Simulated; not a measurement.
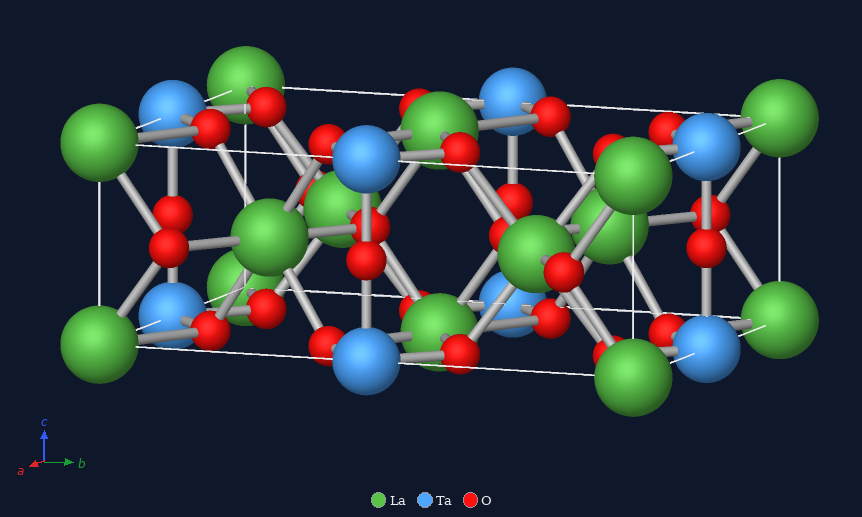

Crystal structure, ball-and-stick style, seen slightly off an axis. The lines enclose the conventional unit cell; boundary atoms appear with their images.

La₃TaO₇, space group Cmmm (No. 65), a = 7.689 Å, b = 11.120 Å, c = 3.956 Å, α = 90.00°, β = 90.00°, γ = 90.00°. The structure was taken from a structure listed in the Materials Project. Earlier steps of the study, as a rule a relaxation of our own, may have changed the cell and positions, so they can lie some per cent off the listed ones. A calculation with the program used it as input.

This one geometry was computed with an electronic-structure code (DFT, plane waves, PAW) at five levels of theory: PBE0, HSE06, r2SCAN, PBE with spin-orbit coupling and PBE. It was relaxed beforehand with r2SCAN.

Which level gives the highest pressure at this volume, and what does that say about its equilibrium volume?

Answer. Highest: PBE with spin-orbit coupling (2.2 GPa) and PBE (2.3 GPa), which points to the largest equilibrium volume. Lowest, with the smallest volume: PBE0 (-1.0 GPa) and HSE06 (-1.0 GPa). Levels within 0.5 GPa of each other can't be told apart.

How does the band gap change with the level of theory?

Answer. PBE with spin-orbit coupling: a gap of 3.58 eV, indirect; PBE: a gap of 3.67 eV, indirect; r2SCAN: a gap of 4.09 eV, indirect; HSE06: a gap of 5.10 eV, indirect; PBE0: a gap of 5.86 eV, indirect.

Collect the results in a table.

Answer.
| level | cutoff (eV) | k-mesh of the run's cell | gap (eV) | pressure (GPa) |
| --- | --- | --- | --- | --- |
| PBE0 | 420 | 2×2×4 | 5.86 | -1.0 |
| HSE06 | 420 | 2×2×4 | 5.10 | -1.0 |
| r2SCAN | 500 | 4×4×6 | 4.09 | 0.0 |
| PBE with spin-orbit coupling | 420 | 4×4×6 | 3.58 | 2.2 |
| PBE | 420 | 4×4×6 | 3.67 | 2.3 |

Gaps are taken on the k-mesh, the band path or extra points of each run.

Time and hardware: 5 timed runs behind this (inputs of 11 atoms) took 7.7 to 45 s of wall time each (median 9 s), on one NVIDIA H100 GPU, with 2 threads of AMD EPYC 7R13 (Zen 3). For example: PBE band structure, 7.7 s; r2SCAN single point, 7.8 s; PBE0 single point, 36 s; HSE06 single point, 45 s. The times give a sense of scale, and aren't a controlled comparison. The hosts were shared with other jobs. The program was a development build.
